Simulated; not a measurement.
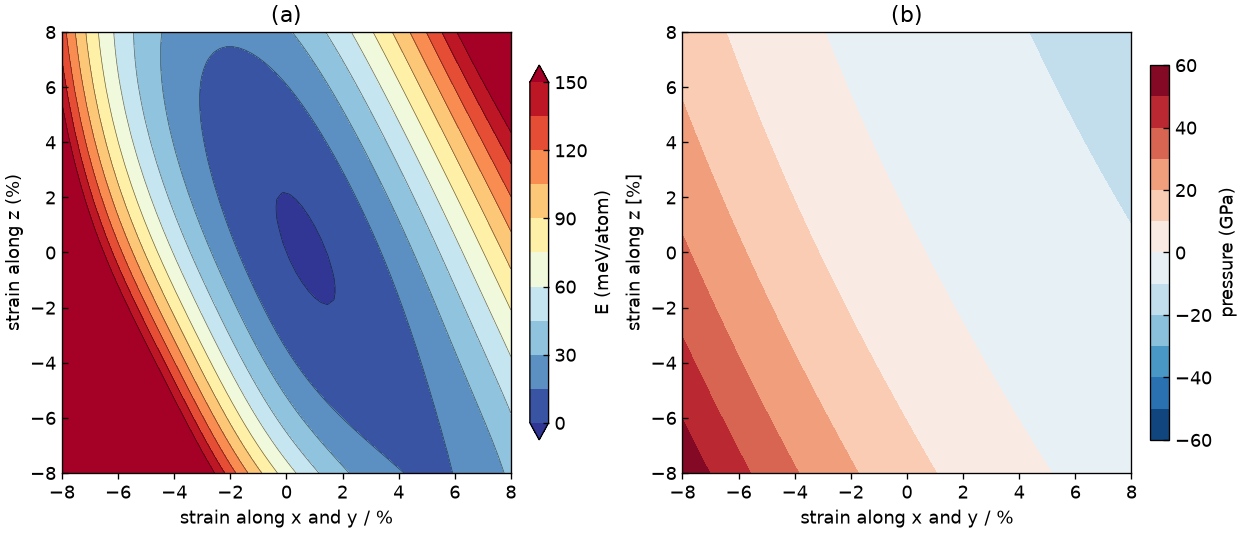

Ag (Fm-3m, No. 225; 1 atom in the cell). The cell is strained homogeneously, by one strain along x and y and another along z, with fractional coordinates fixed (x, y and z along the cube axes). Coordinates scanned: (1) strain along x and y; (2) strain along z. The grid has 5 × 5 points. Energies: meV/atom, counted from the lowest grid point. The reference cell is the one listed in the database, not relaxed at this level. Computed with DFT r2SCAN, scalar-relativistic, plane waves, PAW. Settings: cutoff 500 eV, k-mesh 20×20×20, gaussian smearing 0.15 eV, no spin polarisation.

Panel (a) is the energy; panel (b) is the computed pressure, in GPa.

Drawn: filled contours, one colour for all values above the top of the scale. Between grid points the surface is interpolated.

> How does the pressure vary over the map, and what is it at the lowest grid point?

It runs from −12 GPa at strain along x and y = 8 %, strain along z = 8 % to 58 GPa at strain along x and y = −8 %, strain along z = −8 %. At the lowest grid point, strain along x and y = 0 %, strain along z = 0 %, it is 1 GPa.

| strain along z ↓, strain along x and y → | −8 | −4 | 0 | 4 | 8 |
| --- | --- | --- | --- | --- | --- |
| 8 | 16 | 3 | −5 | −10 | −12 |
| 4 | 23 | 7 | −2 | −8 | −11 |
| 0 | 32 | 13 | 1 | −6 | −10 |
| −4 | 43 | 21 | 7 | −2 | −7 |
| −8 | 58 | 31 | 13 | 2 | −5 |
